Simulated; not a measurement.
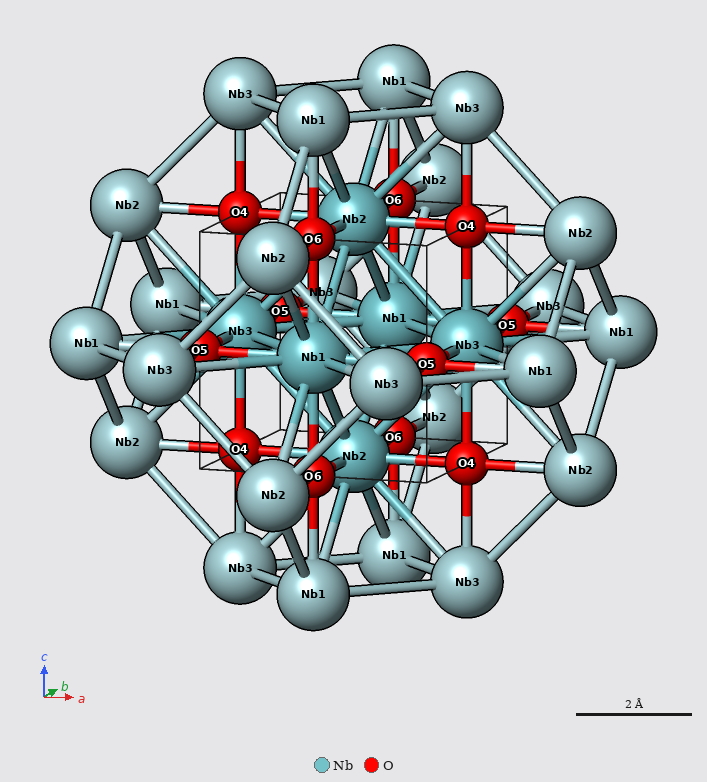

Figure 1. The structure as given in the input (ball-and-stick view of the cell of the calculation, seen slightly off an axis; neighbours outside the cell are drawn fainter; atoms are numbered from 1 in the order of the input).

# NbO: a changed input and its effect

System: NbO (Pm-3m, 6 atoms in the cell).
Method of run A: DFT r2SCAN, scalar-relativistic, plane waves, PAW, no spin polarisation.

The structure derives from a Materials Project entry. Text and figures count atoms from 1; the logs count them from 0 in places.

**The input, run A**
```yaml
crystal:
  lattice:
    - [4.21734723, 0.0, 0.0]
    - [0.0, 4.21734723, 0.0]
    - [0.0, 0.0, 4.21734723]
  atoms:
    - { symbol: Nb, position: [0.5, 0.0, 0.5] }
    - { symbol: Nb, position: [0.5, 0.5, 0.0] }
    - { symbol: Nb, position: [0.0, 0.5, 0.5] }
    - { symbol: O, position: [0.0, 0.5, 0.0] }
    - { symbol: O, position: [0.0, 0.0, 0.5] }
    - { symbol: O, position: [0.5, 0.0, 0.0] }
basis:
  ecutwfc: 500
kpoints:
  mp_grid: { grid: [8, 8, 8] }
hamiltonian:
  xc: r2scan
scf:
  occupations: { method: gaussian, width: 0.1 }
output:
  forces: true
  stress: true
  eigenvalues: true
```

Command:
```bash
dft run input.yaml --threads 1 --pin off --max-ram 2560MiB --backend cpu --events-out ev --progress --plain --runs-dir out
```

Hardware: 1 thread of Intel Xeon (Granite Rapids), 128 GiB of memory available, shared host.

**Output, shortened to warnings, some set-up lines, iterations and results (run A)**
```
Basis set: ecut = 500 eV, 1935 PW (Γ), exchange–correlation on 128×128×128 points (64 copies of the dense FFT grid, shifted against one another)
Symmetry: 48 space group operations
k-points: 35 of 512
Initial density: superposition of atomic densities (neutral atoms: chi_scale 0, normalization atom), corrected by the library's trained network
[...]
SCF iter   1: F=—  HF=-15402.120584 eV  |F-HF|=—  |Δ(HF+E_count)|=         —  Δρ=1.46e-2  dr2=1.80e-1  dr2_τ=3.00e-1  ethr=1.77e-3  ⟨swp⟩=5.7  Hψ=4566  notcnv=0
SCF iter   2: F=—  HF=-15402.199710 eV  |F-HF|=—  |Δ(HF+E_count)|=   7.91e-2  Δρ=1.76e-2  dr2=1.96e-1  dr2_τ=3.42e-2  ethr=3.16e-4  ⟨swp⟩=2.2  Hψ=2523  notcnv=0  defer=39
SCF iter   3: F=—  HF=-15402.153780 eV  |F-HF|=—  |Δ(HF+E_count)|=   4.59e-2  Δρ=2.53e-3  dr2=4.41e-3  dr2_τ=4.59e-4  ethr=3.16e-4  ⟨swp⟩=2.0  Hψ=1951  notcnv=0  defer=39
SCF iter   4: F=—  HF=-15402.153178 eV  |F-HF|=—  |Δ(HF+E_count)|=   6.02e-4  Δρ=3.79e-4  dr2=4.73e-5  dr2_τ=1.97e-5  ethr=7.74e-6  ⟨swp⟩=2.0  Hψ=1821  notcnv=0  defer=37
SCF iter   5: F=—  HF=-15402.153211 eV  |F-HF|=—  |Δ(HF+E_count)|=   3.37e-5  Δρ=7.66e-5  dr2=2.97e-6  dr2_τ=3.05e-7  ethr=8.29e-8  ⟨swp⟩=2.0  Hψ=2083  notcnv=0  defer=37
SCF iter   6: F=—  HF=-15402.153212 eV  |F-HF|=—  |Δ(HF+E_count)|=   9.14e-7  Δρ=1.33e-5  dr2=1.14e-7  dr2_τ=1.13e-8  ethr=5.21e-9  ⟨swp⟩=2.0  Hψ=1747  notcnv=0  defer=37
SCF iter   7: F=-15402.153212 eV  HF=-15402.153212 eV  |F-HF|=2.56e-9  |Δ(HF+E_count)|=   2.24e-8  Δρ=3.05e-6  dr2=5.59e-9  dr2_τ=1.87e-10  ethr=1.75e-10  ⟨swp⟩=8.3  Hψ=4474  …
SCF 1 converged in 7 iterations: F = -15402.153212 eV  dr2 = 5.59e-9
SCF converged after 7 iterations
Free energy (F): -15402.153212 eV
Harris-Foulkes:  -15402.153212 eV  (|F-HF|=2.56e-9)
Internal energy: -15402.144829 eV  (E = F + TS)
E sigma→0 (E₀):  -15402.149021 eV
Entropy (-TS):   -0.008384 eV (-1.397 meV/atom)
Fermi energy:    16.510177 eV
--- Per-component energies (eV) ---
  E_band       = -284.242435
  E_kinetic    = 1713.842088
  E_local      = -3173.770433  (includes V_loc(G=0)·N_el)
  E_nonlocal   = 496.839907
  E_hartree    = 1038.026050
  E_xc         = -730.652202
  E_vxc        = -1027.840622  (∫ρ·V_xc dr)
  E_paw        = -9749.596786  (= ΣΔE_a)
  E_vpaw       = -433.530424  (= ΣTr[D̂ρ^β])
  E_aug_tail   = 0.002996  (compensation charges beyond the density's cutoff)
  E_vtau       = 64.162403  (kinetic-family band-sum trace: ∫τ·v_τ [+ j·A + Jᵃ·Aᵃ] dr)
  E_ewald      = -4996.163334
  E_core_change = -0.673115  (= ΣΔE_core)
  E_smearing   = -0.008384  (= −TS)
  E_closure    = 0.000000  (closes the sum)
  Σ components = -15402.153212   (vs F -15402.153212, Δ=0.00e0)
--- Forces (eV/Å), atoms counted from 1 ---
  atom   1  Nb     0.00000000    -0.00000000     0.00000000
  atom   2  Nb     0.00000000    -0.00000000     0.00000000
  atom   3  Nb     0.00000000     0.00000000     0.00000000
  atom   4  O      0.00000000    -0.00000000    -0.00000000
  atom   5  O      0.00000000    -0.00000000    -0.00000000
  atom   6  O      0.00000000    -0.00000000     0.00000000
  max |Σ_I F_I| component: 7.57e-29 eV/Å
--- Stress (GPa, compression-positive) ---
        0.004328       0.000000       0.000000
       -0.000000       0.004328       0.000000
        0.000000       0.000000       0.004328
  P = ⅓ Tr σ = 0.0043 GPa (0.043 kbar)
```

The input of run B differs as follows (lines with − go, lines with + come):
```diff
+  ecutrho_ratio: 8
+  n_extra_bands: 4
```

How does run B compare with run A?

The energy doesn't change within 0.01 meV per atom. The number of SCF iterations is the same.

**Output, shortened to warnings, some set-up lines, iterations and results (run B)**
```
Basis set: ecut = 500 eV, 1935 PW (Γ), exchange–correlation on 180×180×180 points (64 copies of the dense FFT grid, shifted against one another)
Symmetry: 48 space group operations
k-points: 35 of 512
Initial density: superposition of atomic densities (neutral atoms: chi_scale 0, normalization atom), corrected by the library's trained network
[...]
SCF iter   1: F=—  HF=-15402.121132 eV  |F-HF|=—  |Δ(HF+E_count)|=         —  Δρ=1.46e-2  dr2=1.80e-1  dr2_τ=2.99e-1  ethr=1.77e-3  ⟨swp⟩=5.4  Hψ=4237  notcnv=0
SCF iter   2: F=—  HF=-15402.200134 eV  |F-HF|=—  |Δ(HF+E_count)|=   7.90e-2  Δρ=1.75e-2  dr2=1.97e-1  dr2_τ=3.42e-2  ethr=3.16e-4  ⟨swp⟩=2.2  Hψ=2466  notcnv=0  defer=9
SCF iter   3: F=—  HF=-15402.153889 eV  |F-HF|=—  |Δ(HF+E_count)|=   4.62e-2  Δρ=2.64e-3  dr2=4.81e-3  dr2_τ=4.60e-4  ethr=3.16e-4  ⟨swp⟩=2.0  Hψ=1872  notcnv=0  defer=9
SCF iter   4: F=—  HF=-15402.153188 eV  |F-HF|=—  |Δ(HF+E_count)|=   7.01e-4  Δρ=3.80e-4  dr2=5.19e-5  dr2_τ=2.03e-5  ethr=8.44e-6  ⟨swp⟩=2.0  Hψ=1760  notcnv=0  defer=9
SCF iter   5: F=—  HF=-15402.153217 eV  |F-HF|=—  |Δ(HF+E_count)|=   2.88e-5  Δρ=7.53e-5  dr2=2.93e-6  dr2_τ=2.84e-7  ethr=9.11e-8  ⟨swp⟩=2.0  Hψ=2040  notcnv=0  defer=9
SCF iter   6: F=—  HF=-15402.153217 eV  |F-HF|=—  |Δ(HF+E_count)|=   8.85e-7  Δρ=1.35e-5  dr2=1.14e-7  dr2_τ=1.14e-8  ethr=5.13e-9  ⟨swp⟩=2.0  Hψ=1714  notcnv=0  defer=9
SCF iter   7: F=-15402.153217 eV  HF=-15402.153217 eV  |F-HF|=4.45e-9  |Δ(HF+E_count)|=   3.00e-8  Δρ=3.71e-6  dr2=8.79e-9  dr2_τ=3.18e-10  ethr=1.75e-10  ⟨swp⟩=5.8  Hψ=4193  …
SCF 1 converged in 7 iterations: F = -15402.153217 eV  dr2 = 8.79e-9
SCF converged after 7 iterations
Free energy (F): -15402.153217 eV
Harris-Foulkes:  -15402.153217 eV  (|F-HF|=4.45e-9)
Internal energy: -15402.144834 eV  (E = F + TS)
E sigma→0 (E₀):  -15402.149026 eV
Entropy (-TS):   -0.008384 eV (-1.397 meV/atom)
Fermi energy:    16.510181 eV
--- Per-component energies (eV) ---
  E_band       = -284.242431
  E_kinetic    = 1713.842046
  E_local      = -3173.767526  (includes V_loc(G=0)·N_el)
  E_nonlocal   = 496.839894
  E_hartree    = 1038.026082
  E_xc         = -730.652194
  E_vxc        = -1027.840464  (∫ρ·V_xc dr)
  E_paw        = -9749.596803  (= ΣΔE_a)
  E_vpaw       = -433.530452  (= ΣTr[D̂ρ^β])
  E_aug_tail   = 0.000116  (compensation charges beyond the density's cutoff)
  E_vtau       = 64.162330  (kinetic-family band-sum trace: ∫τ·v_τ [+ j·A + Jᵃ·Aᵃ] dr)
  E_ewald      = -4996.163334
  E_core_change = -0.673115  (= ΣΔE_core)
  E_smearing   = -0.008384  (= −TS)
  E_closure    = -0.000000  (closes the sum)
  Σ components = -15402.153217   (vs F -15402.153217, Δ=0.00e0)
--- Forces (eV/Å), atoms counted from 1 ---
  atom   1  Nb     0.00000000    -0.00000000     0.00000000
  atom   2  Nb     0.00000000     0.00000000     0.00000000
  atom   3  Nb     0.00000000     0.00000000     0.00000000
  atom   4  O      0.00000000     0.00000000     0.00000000
  atom   5  O      0.00000000    -0.00000000     0.00000000
  atom   6  O     -0.00000000    -0.00000000     0.00000000
  max |Σ_I F_I| component: 1.14e-28 eV/Å
--- Stress (GPa, compression-positive) ---
        0.004382       0.000000       0.000000
       -0.000000       0.004382       0.000000
        0.000000       0.000000       0.004382
  P = ⅓ Tr σ = 0.0044 GPa (0.044 kbar)
```

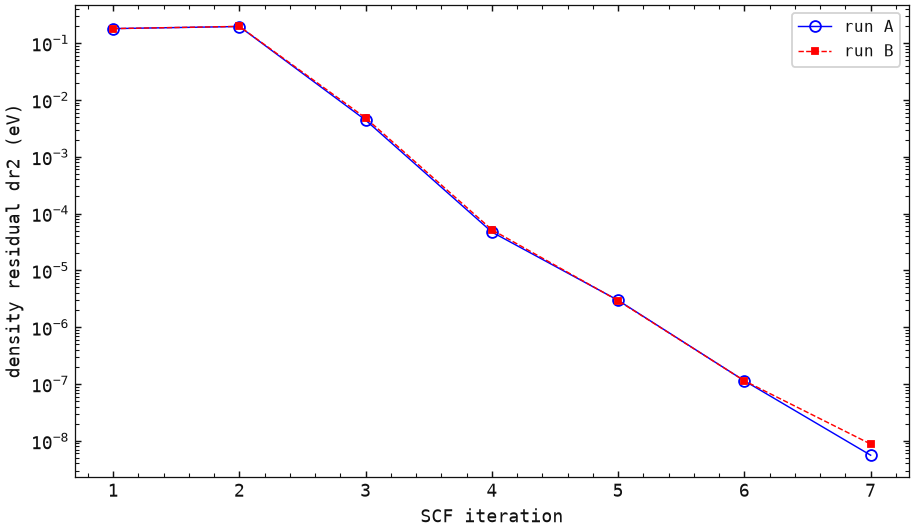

Figure 2. Convergence of the two runs: density residual dr2 against the SCF iteration. Run A takes 7 iterations in all, and run B takes 7.

**The two runs side by side**

| quantity | run A | run B |
| --- | --- | --- |
| outcome | converged | converged |
| free energy per atom (eV) | −2567.0255 | −2567.0255 |
| energy per atom, smearing taken to zero (eV) | −2567.0248 | −2567.0248 |
| gap on the mesh (eV) | 0.00 | 0.00 |
| pressure (GPa) | 0.00 | 0.00 |
| largest force (eV/Å) | 0.000 | 0.000 |
| SCF iterations | 7 | 7 |
| irreducible k-points | 35 | 35 |
| plane waves at Γ | 1935 | 1935 |
| wall time (shared host) | 5.1 s | 6.2 s |

For both runs: The cell holds an odd number of electrons but the run has no spin polarisation.
